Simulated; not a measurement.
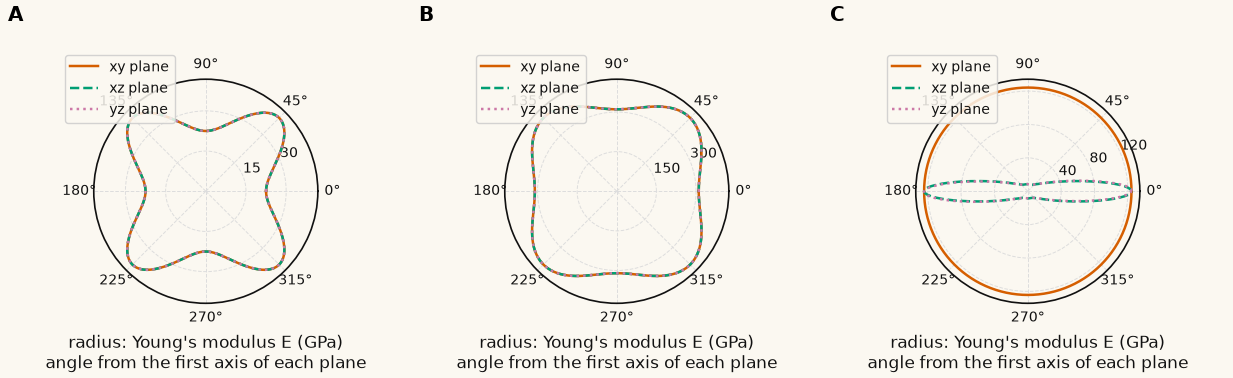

Each panel shows the Young's modulus as a function of direction in the xy, xz and yz planes for one of these solids: BP, F-43m (No. 216), 11.7 Å³/atom; CdTe, F-43m (No. 216), 32.9 Å³/atom; HfS₂, P-3m1 (No. 164), 23.2 Å³/atom.

Computed with an electronic-structure code: plane-wave DFT, no spin polarisation; elastic constants in Voigt order on the axes of the given cell. Level: PBEsol.

**Match the panels to the solids.**

A is CdTe (E along x, y, z: 22.5, 22.5, 22.5 GPa); B is BP (E along x, y, z: 310, 310, 310 GPa); C is HfS₂ (E along x, y, z: 124, 124, 8.6 GPa).

Cost: 3 timed runs behind this (PBEsol elastic-constant; inputs of 2 to 3 atoms) took 6 to 39 s of wall time each, on 2 threads of various Arm Neoverse and Intel Xeon processors. The hosts were shared, and the program was a development build.
